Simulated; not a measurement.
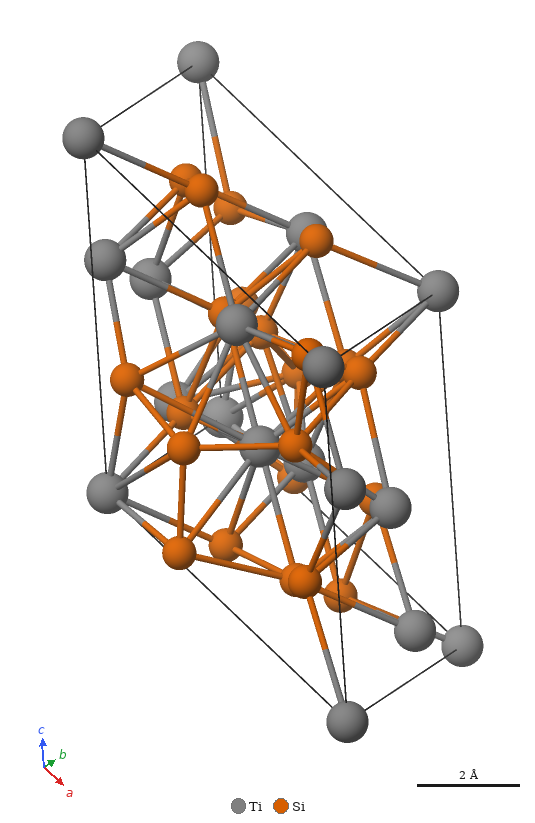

An orthographic ball-and-stick view of the structure, slightly off an axis. The lines enclose the simulation cell; boundary atoms appear with their images. Cell: a = 7.650 Å, b = 7.650 Å, c = 7.650 Å, α = 102.13°, β = 111.97°, γ = 114.56°.

What can be read from this drawing?

This is Ti$_{8}$Si$_{17}$. Symmetry: P1 (translations only). With Z = 1, the cell contains 8 Ti, 17 Si.

Its origin is a structure as deposited in the Crystallography Open Database, repeated into a supercell with a point defect put in. Later steps of the study changed the cell or its atoms. The program was used for an electronic-structure calculation on it.

Cost: the PBE path search behind this needed 17 min on 4 threads of Intel Xeon Platinum 8488C (Sapphire Rapids). Shared host; development build.
